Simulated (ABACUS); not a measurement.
# Electronic-structure run of HfO₂ (part 2 of 2)

The same run, continued: HfO₂ (6 atoms in the cell); Kohn-Sham DFT of a periodic cell, PBEsol, PseudoDojo NC SR 0.5 PBE stringent, no spin polarisation (ABACUS 3.10.1); cutoff 1795.95 eV, 6×6×4 k-mesh, fermi-dirac of 0.05 eV. The structure derives from a Materials Project entry.

Geometry of the input (Å; fractional positions):
```
3.5580  0.0000  0.0000
0.0000  3.5580  0.0000
0.0000  0.0000  5.1719
Hf 0.0000  0.0000  0.0000
Hf 0.5000  0.5000  0.5000
O  0.0000  0.5000  0.1972
O  0.5000  0.0000  0.3028
O  0.5000  0.0000  0.8028
O  0.0000  0.5000  0.6972
```

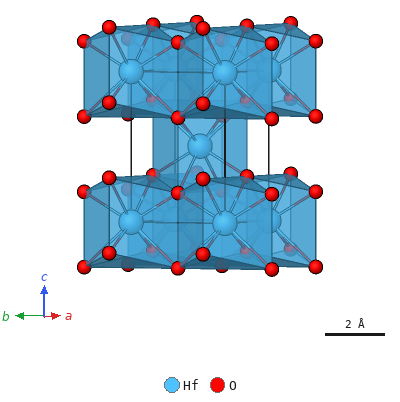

*The structure (polyhedral view of the cell of the calculation, seen at an oblique angle; polyhedra are completed across the faces of the cell). An atom can appear more than once, as a periodic image.*

**The program's output, continued**
```
----------------------------------------------------------
 E_KohnSham     -1268.2072254489     -17254.8445108755
 E_Harris       -1268.1431728058     -17253.9730299579
 E_Fermi        1.1583049157         15.7595468755
----------------------------------------------------------

 PW ALGORITHM --------------- ION=   1  ELEC=   7--------------------------------

 Density error is 1.04253488454e-06
                          Error Threshold = 1.83538881177e-08
----------------------------------------------------------
     Energy           Rydberg                 eV
----------------------------------------------------------
 E_KohnSham     -1268.2072281543     -17254.8445476844
 E_Harris       -1268.1957740279     -17254.6887063004
 E_Fermi        1.1586383619         15.7640836436
----------------------------------------------------------

 PW ALGORITHM --------------- ION=   1  ELEC=   8--------------------------------

 Density error is 7.56552363832e-08
                          Error Threshold = 1.37175642703e-09
----------------------------------------------------------
     Energy           Rydberg                 eV
----------------------------------------------------------
 E_KohnSham     -1268.2072283390     -17254.8445501972
 E_Harris       -1268.2107639862     -17254.8926551451
 E_Fermi        1.1586616130         15.7643999911
----------------------------------------------------------

 PW ALGORITHM --------------- ION=   1  ELEC=   9--------------------------------

 Density error is 6.57693190094e-09
                          Error Threshold = 9.95463636621e-11
----------------------------------------------------------
     Energy           Rydberg                 eV
----------------------------------------------------------
 E_KohnSham     -1268.2072283541     -17254.8445504027
 E_KS(sigma->0) -1268.2072283541     -17254.8445504027
 E_Harris       -1268.2071412515     -17254.8433653116
 E_band         4.1930342255         57.0491573765
 E_one_elec     -654.1722059301      -8900.4694738789
 E_Hartree      414.1033259722       5634.1647939739
 E_xc           -195.5626836772      -2660.7668141818
 E_Ewald        -832.5756647190      -11327.7730563158
 E_entropy(-TS) -0.0000000000        -0.0000000000
 E_descf        0.0000000000         0.0000000000
 E_exx          0.0000000000         0.0000000000
 E_Fermi        1.1586649751         15.7644457348
----------------------------------------------------------

 charge density convergence is achieved
 final etot is -17254.84455 eV
 EFERMI = 15.764445735 eV

 STATE ENERGY(eV) AND OCCUPATIONS    NSPIN == 1
 1/8 kpoint (Cartesian) = 0.0000 0.0000 0.0000 (11299 pws)
       1       -45.5932      0.0138889
       2       -45.5759      0.0138889
       3       -14.7077      0.0138889
       4       -14.3291      0.0138889
       5       -14.3291      0.0138889
       6       -14.2619      0.0138889
       7       -14.2139      0.0138889
       8       -14.2139      0.0138889
       9       -3.51495      0.0138889
      10       -1.87251      0.0138889
      11       -1.51164      0.0138889
      12       -1.01932      0.0138889
      13        4.79349      0.0138889
      14        4.79387      0.0138889
      15        4.79387      0.0138889
      16        4.80925      0.0138889
      17        4.80925      0.0138889
      18        4.84310      0.0138889
      19        4.85820      0.0138889
      20        4.85820      0.0138889
      21        4.86192      0.0138889
      22        4.86908      0.0138889
      23        4.87064      0.0138889
      24        4.88018      0.0138889
      25        4.88018      0.0138889
      26        5.06715      0.0138889
      27        9.12650      0.0138889
      28        9.70673      0.0138889
      29        9.91902      0.0138889
      30        9.91902      0.0138889
      31        11.8912      0.0138889
      32        11.8912      0.0138889
      33        13.2167      0.0138889
      34        13.2167      0.0138889
      35        13.8516      0.0138889
      36        14.4285      0.0138889
      37        14.4786      0.0138889
      38        14.4786      0.0138889
      39        19.1744    3.34405e-32
      40        19.2008    1.97006e-32
      41        20.4484    2.87464e-43
      42        20.6797    2.81313e-45
      43        20.9409    1.51513e-47
      44        22.0861    1.71017e-57
      45        23.6185    8.38483e-71
      46        23.6185    8.38483e-71
      47        25.4361    1.36624e-86
      48        25.4361    1.36624e-86
      49        25.9432        0.00000
      50        28.2105        0.00000
      51        28.2694        0.00000
      52        29.2486        0.00000

 2/8 kpoint (Cartesian) = 0.046843 0.0000 0.0000 (11327 pws)
       1       -45.5906      0.0555556
       2       -45.5756      0.0555556
       3       -14.6674      0.0555556
       4       -14.4046      0.0555556
       5       -14.3179      0.0555556
       6       -14.3029      0.0555556
       7       -14.2745      0.0555556
       8       -14.2181      0.0555556
       9       -3.26022      0.0555556
      10       -1.81113      0.0555556
      11       -1.52857      0.0555556
      12       -1.10619      0.0555556
      13        4.78505      0.0555556
      14        4.79650      0.0555556
      15        4.79727      0.0555556
      16        4.80986      0.0555556
      17        4.82063      0.0555556
      18        4.84202      0.0555556
      19        4.85054      0.0555556
      20        4.85244      0.0555556
      21        4.85836      0.0555556
      22        4.86520      0.0555556
      23        4.86967      0.0555556
      24        4.87721      0.0555556
      25        4.88084      0.0555556
      26        5.03110      0.0555556
      27        9.09247      0.0555556
      28        9.82673      0.0555556
      29        10.1109      0.0555556
      30        10.6835      0.0555556
      31        11.5277      0.0555556
      32        11.8987      0.0555556
      33        12.9629      0.0555556
      34        13.0152      0.0555556
      35        13.8447      0.0555556
      36        13.9639      0.0555556
      37        14.3019      0.0555556
      38        14.4749      0.0555556
      39        19.4785    3.05640e-34
      40        19.6636    7.53223e-36
      41        20.3543    7.55142e-42
      42        20.6700    1.36749e-44
      43        21.5514    3.02200e-52
      44        22.2500    2.58221e-58
      45        23.1155    7.84601e-66
      46        23.6445    1.99285e-70
      47        24.7391    6.19222e-80
      48        25.3002    8.28514e-85
      49        25.5035    1.42077e-86
      50        27.7695        0.00000
      51        28.4285        0.00000
      52        29.3997        0.00000

 3/8 kpoint (Cartesian) = 0.093685 0.0000 0.0000 (11302 pws)
       1       -45.5846      0.0555556
       2       -45.5759      0.0555556
       3       -14.5710      0.0555556
       4       -14.5394      0.0555556
       5       -14.4716      0.0555556
       6       -14.3299      0.0555556
       7       -14.2898      0.0555556
       8       -14.2321      0.0555556
       9       -2.67132      0.0555556
      10       -1.82476      0.0555556
      11       -1.53024      0.0555556
      12       -1.26787      0.0555556
      13        4.78284      0.0555556
      14        4.80440      0.0555556
      15        4.80510      0.0555556
      16        4.81076      0.0555556
      17        4.82483      0.0555556
      18        4.82633      0.0555556
      19        4.84068      0.0555556
      20        4.84803      0.0555556
      21        4.84918      0.0555556
      22        4.85082      0.0555556
      23        4.87547      0.0555556
      24        4.88210      0.0555556
      25        4.88401      0.0555556
      26        4.95567      0.0555556
      27        9.60709      0.0555556
      28        10.0164      0.0555556
      29        10.6544      0.0555556
      30        10.9525      0.0555556
      31        11.9959      0.0555556
      32        12.0563      0.0555556
      33        12.3022      0.0555556
      34        12.3279      0.0555556
      35        13.0386      0.0555556
      36        13.6868      0.0555556
      37        14.2634      0.0555556
      38        14.4983      0.0555556
      39        19.6619    7.79687e-36
      40        19.9070    5.79396e-38
      41        20.3522    7.87517e-42
      42        20.6735    1.27439e-44
      43        21.8831    3.96995e-55
      44        22.6831    4.46725e-62
      45        23.3663    5.19661e-68
      46        23.5377    1.68704e-69
      47        23.8116    7.05196e-72
      48        24.8686    4.64940e-81
      49        25.1613    1.33180e-83
      50        26.9206        0.00000
      51        27.9035        0.00000
      52        28.5782        0.00000

 4/8 kpoint (Cartesian) = 0.14053 0.0000 0.0000 (11328 pws)
       1       -45.5788      0.0277778
       2       -45.5788      0.0277778
       3       -14.5904      0.0277778
       4       -14.5904      0.0277778
       5       -14.4285      0.0277778
       6       -14.4285      0.0277778
       7       -14.2574      0.0277778
       8       -14.2574      0.0277778
       9       -2.11898      0.0277778
      10       -2.11898      0.0277778
      11       -1.42834      0.0277778
      12       -1.42834      0.0277778
      13        4.79575      0.0277778
      14        4.79575      0.0277778
      15        4.80959      0.0277778
      16        4.80959      0.0277778
      17        4.82292      0.0277778
      18        4.82292      0.0277778
      19        4.84180      0.0277778
      20        4.84180      0.0277778
      21        4.84304      0.0277778
      22        4.84304      0.0277778
      23        4.88118      0.0277778
      24        4.88118      0.0277778
      25        4.90411      0.0277778
      26        4.90411      0.0277778
      27        10.0300      0.0277778
      28        10.0300      0.0277778
      29        11.3692      0.0277778
      30        11.3692      0.0277778
      31        11.4483      0.0277778
      32        11.4483      0.0277778
      33        12.3400      0.0277778
      34        12.3400      0.0277778
      35        13.1326      0.0277778
      36        13.1326      0.0277778
      37        14.3988      0.0277778
      38        14.3988      0.0277778
      39        19.5990    1.37014e-35
      40        19.5990    1.37014e-35
      41        20.6479    1.06352e-44
      42        20.6479    1.06352e-44
      43        21.9880    2.43370e-56
      44        21.9880    2.43370e-56
      45        23.6590    7.45101e-71
      46        23.6590    7.45101e-71
      47        24.2705    3.63807e-76
      48        24.2705    3.63807e-76
      49        26.1985        0.00000
      50        26.1985        0.00000
      51        27.6215        0.00000
      52        27.6215        0.00000

 5/8 kpoint (Cartesian) = 0.046843 0.046843 0.0000 (11291 pws)
       1       -45.5882      0.0555556
       2       -45.5752      0.0555556
       3       -14.6303      0.0555556
       4       -14.4363      0.0555556
       5       -14.3522      0.0555556
       6       -14.3515      0.0555556
       7       -14.2833      0.0555556
       8       -14.2583      0.0555556
       9       -3.01012      0.0555556
      10       -1.72320      0.0555556
      11       -1.55287      0.0555556
      12       -1.19602      0.0555556
      13        4.78230      0.0555556
      14        4.79751      0.0555556
      15        4.80165      0.0555556
      16        4.81085      0.0555556
      17        4.82577      0.0555556
      18        4.83957      0.0555556
      19        4.84506      0.0555556
      20        4.84969      0.0555556
      21        4.85533      0.0555556
      22        4.86683      0.0555556
      23        4.87053      0.0555556
      24        4.87173      0.0555556
      25        4.87455      0.0555556
      26        4.99925      0.0555556
      27        9.22890      0.0555556
      28        9.98642      0.0555556
      29        10.2305      0.0555556
      30        10.8857      0.0555556
      31        11.3785      0.0555556
      32        12.1601      0.0555556
      33        12.1846      0.0555556
      34        12.8858      0.0555556
      35        13.6086      0.0555556
      36        14.1444      0.0555556
      37        14.4425      0.0555556
      38        14.5160      0.0555556
      39        19.7842    6.76016e-37
      40        19.8533    1.69713e-37
      41        20.3260    1.32894e-41
      42        20.5670    1.07161e-43
      43        22.1411    2.27954e-57
      44        22.3528    3.30411e-59
      45        22.7782    6.67104e-63
      46        23.4704    6.48696e-69
      47        24.4678    1.40778e-77
      48        24.7786    2.80901e-80
      49        25.1103    3.69303e-83
      50        27.7634        0.00000
      51        29.1608        0.00000
      52        29.1797        0.00000

 6/8 kpoint (Cartesian) = 0.093685 0.046843 0.0000 (11302 pws)
       1       -45.5826       0.111111
       2       -45.5751       0.111111
       3       -14.5569       0.111111
       4       -14.5466       0.111111
       5       -14.4982       0.111111
       6       -14.3511       0.111111
       7       -14.3179       0.111111
       8       -14.2832       0.111111
       9       -2.43718       0.111111
      10       -1.68125       0.111111
      11       -1.57337       0.111111
      12       -1.35086       0.111111
      13        4.78291       0.111111
      14        4.80454       0.111111
      15        4.80752       0.111111
      16        4.81299       0.111111
      17        4.82486       0.111111
      18        4.82611       0.111111
      19        4.83895       0.111111
      20        4.84654       0.111111
      21        4.84897       0.111111
      22        4.85347       0.111111
      23        4.86802       0.111111
      24        4.87672       0.111111
      25        4.88056       0.111111
      26        4.93402       0.111111
      27        9.83680       0.111111
      28        10.2357       0.111111
      29        10.2450       0.111111
      30        10.7176       0.111111
      31        11.1378       0.111111
      32        12.3118       0.111111
      33        12.3418       0.111111
      34        12.6135       0.111111
      35        13.4490       0.111111
      36        14.0690       0.111111
      37        14.2505       0.111111
      38        14.4996       0.111111
      39        19.9912    2.15239e-38
      40        20.0473    7.00829e-39
      41        20.3282    2.54220e-41
      42        20.4335    3.09763e-42
      43        22.0260    4.55915e-56
      44        22.6713    1.13058e-61
      45        22.9957    1.72009e-64
      46        23.4607    1.57429e-68
      47        23.8589    5.46897e-72
      48        24.2703    1.46155e-75
      49        24.8808    7.28302e-81
      50        27.3546        0.00000
      51        28.5274        0.00000
      52        28.8513        0.00000

[... levels at 2 further k points ...]

------------------------------------------------------------------------------------------
 TOTAL-FORCE (eV/Angstrom)
------------------------------------------------------------------------------------------
                       Hf1         0.0000000000         0.0000000000         0.0000000000
                       Hf2         0.0000000000         0.0000000000         0.0000000000
                        O1         0.0000000000         0.0000000000         0.0645530538
                        O2         0.0000000000         0.0000000000        -0.0645530538
                        O3         0.0000000000         0.0000000000        -0.0645530538
                        O4         0.0000000000         0.0000000000         0.0645530538
------------------------------------------------------------------------------------------

----------------------------------------------------------------
 TOTAL-STRESS (KBAR)
----------------------------------------------------------------
        12.7458710799         0.0000000000         0.0000000000
         0.0000000000        12.7458710799         0.0000000000
         0.0000000000         0.0000000000         7.3273641326
----------------------------------------------------------------
 TOTAL-PRESSURE: 10.939702 KBAR

 --------------------------------------------
 !FINAL_ETOT_IS -17254.8445504026567505 eV
 --------------------------------------------
```

**Standard output**
```
ABACUS v3.10.1

               Atomic-orbital Based Ab-initio Computation at UStc

 dft_functional readin is: pbesol
 dft_functional in pseudopot file is: PBE
 Please make sure this is what you need
 dft_functional readin is: pbesol
 dft_functional in pseudopot file is: PBE
 Please make sure this is what you need

%%%%%%%%%%%%%%%%%%%%%%%%%%%%%%%%%%%%%%%%%%%%%%%%%%%%%%%%%%%%%%%%%%%%%%%%%%%%%%%%%%%%%%%%%%%%%%%%%%%%%%%%%
 Warning: the number of valence electrons in pseudopotential > 4 for Hf: [Xe] 4f14 5d2 6s2
 Pseudopotentials with additional electrons can yield (more) accurate outcomes, but may be less efficient.
 If you're confident that your chosen pseudopotential is appropriate, you can safely ignore this warning.
%%%%%%%%%%%%%%%%%%%%%%%%%%%%%%%%%%%%%%%%%%%%%%%%%%%%%%%%%%%%%%%%%%%%%%%%%%%%%%%%%%%%%%%%%%%%%%%%%%%%%%%%%

 UNIFORM GRID DIM        : 50 * 50 * 72
 UNIFORM GRID DIM(BIG)   : 50 * 50 * 72
 ---------------------------------------------------------
 Self-consistent calculations for electrons
 ---------------------------------------------------------
 SPIN    KPOINTS         PROCESSORS  THREADS
 1       30              4           4
 ---------------------------------------------------------
 Use plane wave basis
 ---------------------------------------------------------
 ELEMENT NATOM       XC
 Hf      2
 O       4
 ---------------------------------------------------------
 Initial plane wave basis and FFT box
 ---------------------------------------------------------
 -------------------------------------------
 SELF-CONSISTENT :
 -------------------------------------------
 START CHARGE      : atomic
 ITER       ETOT/eV          EDIFF/eV         DRHO
 DA1     -1.72432980e+04   0.00000000e+00   1.9451e+00
 DA2     -1.72490193e+04  -5.72122881e+00   2.0102e+00
 DA3     -1.72547633e+04  -5.74398627e+00   2.5202e-02
 DA4     -1.72548394e+04  -7.61563049e-02   3.0098e-03
 DA5     -1.72548444e+04  -4.99191414e-03   1.1862e-04
 DA6     -1.72548445e+04  -1.06132423e-04   1.3949e-05
 DA7     -1.72548445e+04  -3.68088769e-05   1.0425e-06
 DA8     -1.72548446e+04  -2.51284499e-06   7.5655e-08
 DA9     -1.72548446e+04  -2.05416644e-07   6.5769e-09
----------------------------------------------------------------
 TOTAL-STRESS (KBAR)
----------------------------------------------------------------
        12.7458710799         0.0000000000         0.0000000000
         0.0000000000        12.7458710799         0.0000000000
         0.0000000000         0.0000000000         7.3273641326
----------------------------------------------------------------
 TOTAL-PRESSURE: 10.939702 KBAR
```

**Key numbers**

- outcome: converged
- space group (tolerance 0.01 Å): P4₂/nmc (137)
- electrons treated: 76
- free energy: −17254.8446 eV
- Fermi energy: 15.764 eV
- gap on the k-point mesh: 4.63 eV
- pressure: 1.09 GPa
- largest force (length of the vector): 0.065 eV/Å
- hardware: 4 threads of Intel Xeon (Granite Rapids), 128 GiB of memory available, shared host

**Notes**

Spin–orbit coupling is left out, which matters for Hf.
